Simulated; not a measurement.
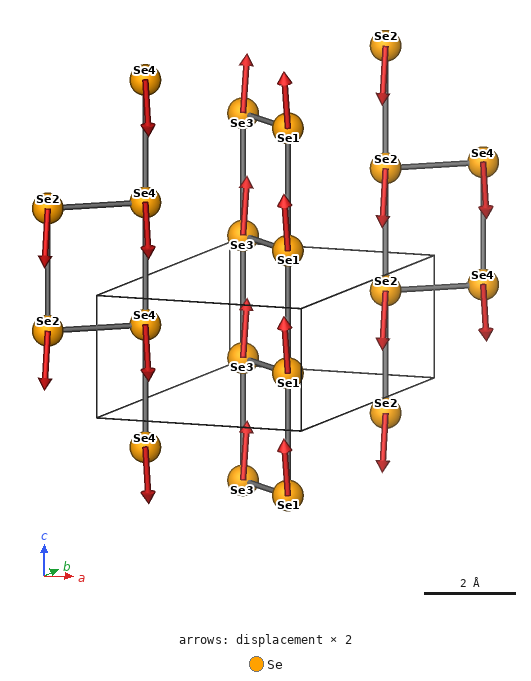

This is a relaxation of crystalline Se (set up in P2_12_12) (coarse preliminary run). The starting structure is drawn; red arrows show the displacements (the part carried along by the change of the cell is left out), magnified 2 times.

The picture is a ball-and-stick view of the cell of the calculation, repeated 1 × 1 × 2 with one cell outlined, seen slightly off an axis.

The calculation used DFT r2SCAN, scalar-relativistic, plane waves, PAW. (plane-wave cutoff 500 eV; k-point mesh 4 × 4 × 8; occupations gaussian; smearing width 0.1 eV; no spin polarisation; cell and atoms relaxed; force threshold 0.05 eV/Å; at most 80 steps)

**Describe the change and its energy.**

After 8 accepted moves (10 points after the start) the energy has fallen by 35.4 meV per atom. The largest force component goes from 0.63 to 0.033 eV/Å. Pressure: 0.87 GPa at the start and −0.03 GPa at the end. The line search rejected the trial step at point 7 of the run, counted from 0. At 1 point the geometry stayed and the basis and grid were re-selected for the new cell (energy shift of less than 0.05 meV per atom at most each time). The largest moves relative to the cell, 0.67 Å, are those of Se1, Se2, Se3 and Se4. Se2 goes roughly along −c. The drawn cell changes as follows: a 4.868 → 4.542 Å (−6.7 %), b 7.909 → 8.208 Å (+3.8 %), c 2.740 → 2.706 Å (−1.3 %); the volume changes by −4.4 %. Among the contacts that change: Se1–Se4 3.648 → 3.203 Å, Se1–Se3 2.307 → 2.425 Å, Se1–Se1 2.740 → 2.706 Å. The space group, which depends on the tolerance, stays P2_12_12 (No. 18). The run took about 3 core-minutes on a shared host.
